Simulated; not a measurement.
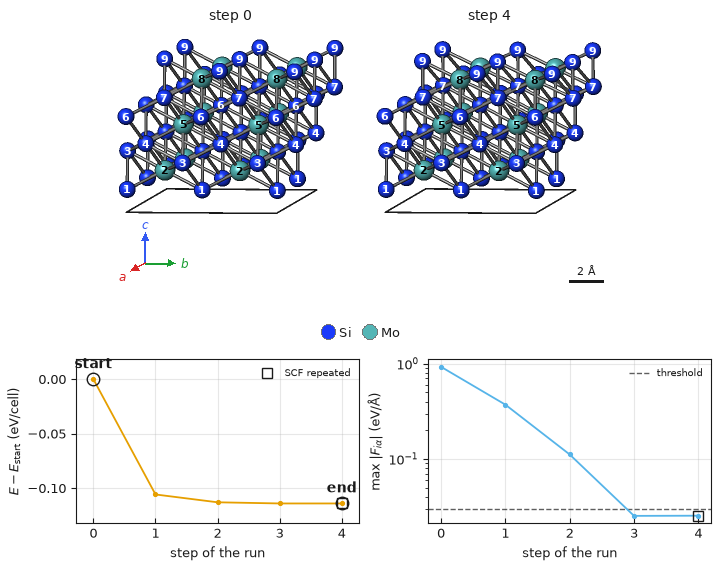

First and last geometry of a constrained relaxation of a slab of composition Si2Mo (cut from the I4/mmm phase), with the history of the run. Style: ball-and-stick. Shown: the 2 × 2 repeat of the cell, outlined in the plane, without the vacuum, slightly off an axis.

Case: clean slab, lower half held. The slab is the (1 0 1) face of Si2Mo. 4 atoms are held fixed.

These are results of DFT PBEsol, scalar-relativistic, plane waves, PAW, not measurements.

The input:
```yaml
crystal:
  lattice:
    - [3.1900701656, 0.0, 0.0]
    - [-1.5950350828, 4.223464079, 0.0]
    - [0.0, 0.0, 24.887070347]
  atoms:
    - { symbol: Si, position: [0.4298983557, 0.8597967113, 0.3415428125] }
    - { symbol: Mo, position: [0.1426273687, 0.2852547373, 0.3813107821] }
    - { symbol: Si, position: [0.8553563817, 0.7107127633, 0.4210787517] }
    - { symbol: Si, position: [0.5725257243, 0.1450514487, 0.4602320304] }
    - { symbol: Mo, position: [0.2852547373, 0.5705094747, 0.5] }
    - { symbol: Si, position: [0.9979837503, 0.9959675007, 0.5397679696] }
    - { symbol: Si, position: [0.715153093, 0.430306186, 0.5789212483] }
    - { symbol: Mo, position: [0.427882106, 0.855764212, 0.6186892179] }
    - { symbol: Si, position: [0.140611119, 0.281222238, 0.6584571875] }
basis:
  ecutwfc: 420
kpoints:
  mp_grid: { grid: [10, 7, 1] }
hamiltonian:
  xc: pbesol
scf:
  occupations: { method: gaussian, width: 0.1 }
output:
  forces: true
  eigenvalues: true
relax:
  adjacent_minimum: "off"
  f_tol: 0.03
  max_steps: 70
  constraints: [{ sites: [0, 1, 2, 3] }]
efield:
  axis: 3
  dipole_correction: true
  ramp_width: 0.04
```

Command:
```bash
dft run input.yaml --threads 4 --pin off --max-ram 10240MiB --backend cpu --events-out ev --progress --plain --runs-dir out
```

### Read the history and describe the run.

It converged. The atom that moves furthest is Si9 (0.17 Å at 27° to the normal (−c side)). By element the largest moves are Si 0.17 Å, Mo 0.08 Å. The lattice vectors keep their values. Near-neighbour distances that change, for instance: Si7–Si9 2.619 → 2.501 Å, Mo8–Si9 2.599 → 2.544 Å, Mo5–Si7 2.599 → 2.623 Å, Si6–Si7 2.580 → 2.600 Å. Among the angles between lasting bonds that change: Si7–Si9–Mo8 104.6° → 109.7°, Si7–Si9–Si7 75.0° → 79.2°, Mo8–Si9–Mo8 119.8° → 122.1°. The energy falls by 0.114 eV per cell of the calculation in 3 accepted moves (4 points after the start). Largest force component left free by the constraints: 0.93 eV/Å at the start, 0.025 eV/Å at the end. 1 step only repeated the SCF at the same geometry.

A run of the PBEsol relaxation behind this (9 atoms in its input) needed 30 s (wall time) on 4 threads of Intel Xeon 6975P-C (Granite Rapids), with a peak memory of 0.92 GiB. The host was shared, and the program was a development build.
